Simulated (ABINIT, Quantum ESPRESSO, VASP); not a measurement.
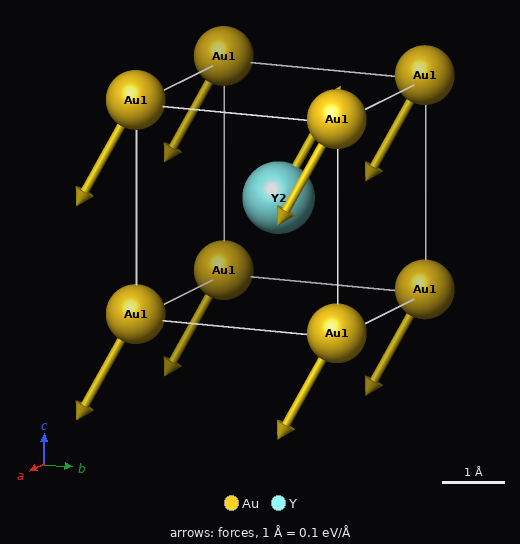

YAu (2 atoms) with its atoms moved off their places at random, by some hundredths of an ångström. The arrows are the forces from VASP (PBE potentials, release 64 Au, Y_sv). The parent cell is a structure as deposited in the Crystallography Open Database.

```
Au Y
1.0
     3.55900    0.00000    0.00000
     0.00000    3.55900    0.00000
     0.00000    0.00000    3.55900
Au Y
1 1
Direct
  0.99804 0.99528 0.01834
  0.50179 0.48875 0.50467
```

The same cell was run in three programs or potential sets. Alike in all runs: functional PBE; k mesh 8 × 8 × 8 on the run's cell of 2 atoms; occupations fermi-dirac, width 0.05 eV; no spin polarisation; no spin-orbit coupling. The table gives the Cartesian components of the force on Au1; with the net force removed, that on Y2 is equal and opposite.

| program | Fx on Au1 (eV/Å) | Fy on Au1 (eV/Å) | Fz on Au1 (eV/Å) |
| --- | --- | --- | --- |
| VASP (PBE potentials, release 64 Au, Y_sv) | 0.037 | -0.065 | -0.135 |
| ABINIT (JTH PAW PBE v2.0) | ? | ? | ? |
| Quantum ESPRESSO (SSSP 1.3 efficiency) | 0.037 | -0.065 | -0.135 |

Estimate the row of ABINIT (JTH PAW PBE v2.0).

(0.038, -0.064, -0.134) eV/Å on Au1. The medians of the other rows are 0.037, -0.065, -0.135 eV/Å.

How well do the programs agree?

The size of the force spans 0.154 to 0.155 eV/Å. All rows lie within 0.002 eV/Å of the median force vectors. With one functional throughout, the spread comes from potentials, basis sets and numerical settings. Deviations count direction as well as size.

Wall time of the runs with 2 atoms in the input: PBE single point in Quantum ESPRESSO, 3.7 min on one thread of Arm Neoverse V1. The hosts were shared, so the times are rough. Quantum ESPRESSO was version 7.5.
